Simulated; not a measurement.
# W: what the fields show

```cif
data_structure
_symmetry_space_group_name_H-M 'P 1'
_symmetry_Int_Tables_number 1
_cell_length_a 3.1647
_cell_length_b 3.1647
_cell_length_c 3.1647
_cell_angle_alpha 90.000
_cell_angle_beta 90.000
_cell_angle_gamma 90.000
_cell_volume 31.70
loop_
_atom_site_label
_atom_site_type_symbol
_atom_site_fract_x
_atom_site_fract_y
_atom_site_fract_z
_atom_site_occupancy
W1 W 0.00000 0.00000 0.00000 1
W2 W 0.50000 0.50000 0.50000 1
```

Space group Im-3m; computed pressure about 11 GPa in this cell; spin-polarised.

The calculation used an electronic-structure code, DFT, PBE, PAW with the program's default frozen-core files, scalar-relativistic.

Core electrons are frozen (PAW), and the valence fields are smoothed inside the atomic spheres.

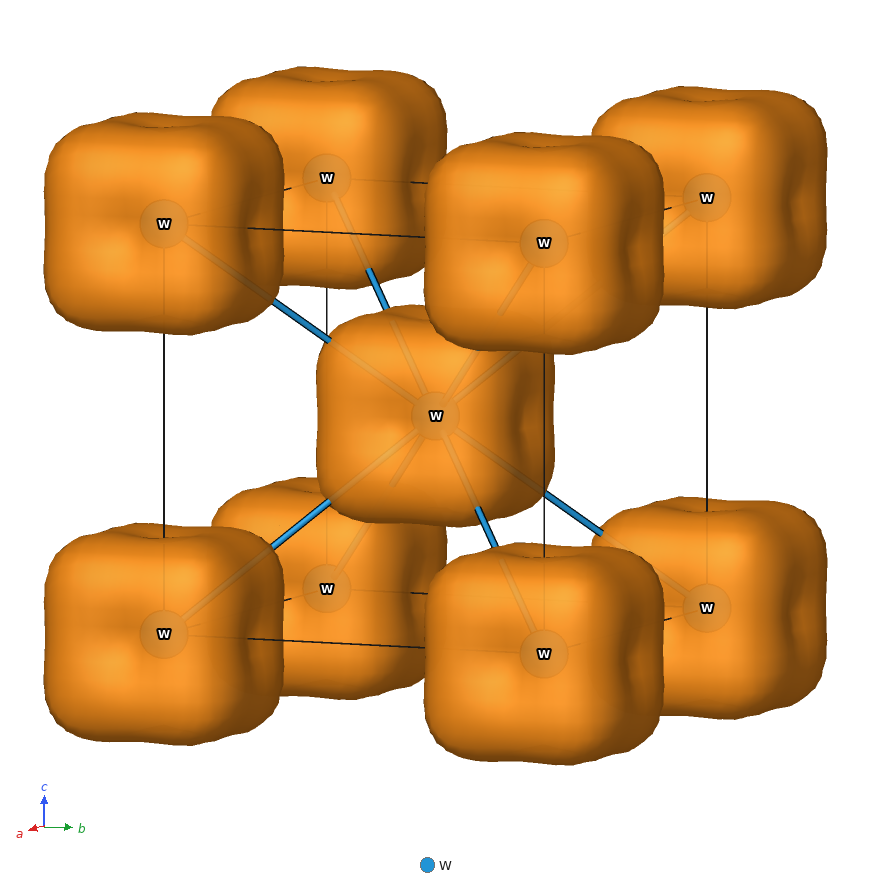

Figure 1. Isosurface of the magnetisation density (up minus down) at +0.08 e/Å³ (orange), seen slightly off an axis. Sticks mark near contacts.

Question: Where is the spin, and how is it ordered?

Answer: The largest spin moments sit on W: +0.6 μB (×2) in one cell of 2 atoms: parallel main moments, as they must be, since the calculation's own cell holds one magnetic site. The cell of the calculation (1 atoms) carries 0.9 μB of net spin moment.

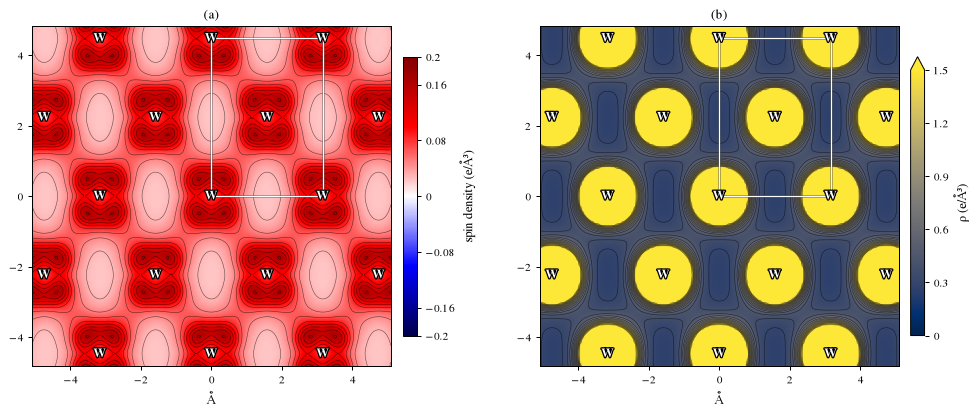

Figure 2. (a) spin density; (b) valence pseudo-density on the (011̄) plane of the conventional cell.

Question: Read the bonding off the picture.

Answer:
- The plane passes through W nuclei.
- W–W (2.74 Å): the density is about 0.41 e/Å³ at the midpoint.
- Between the atoms the lowest density in this plane is 0.27 e/Å³.

Question: Does the calculation give a band gap?

Answer: It is metallic or semimetallic at this level of theory: no gap opens.

Run time: the run behind this took 9.5 s (wall time) on one thread of Arm Neoverse N1, with a peak memory of 0.3 GiB. Command: `dft run input.yaml --threads 1 --pin off --max-ram 3072MiB --backend cpu --events-out ev --progress --plain --runs-dir out`. The host was shared with other jobs. The program was a development build.
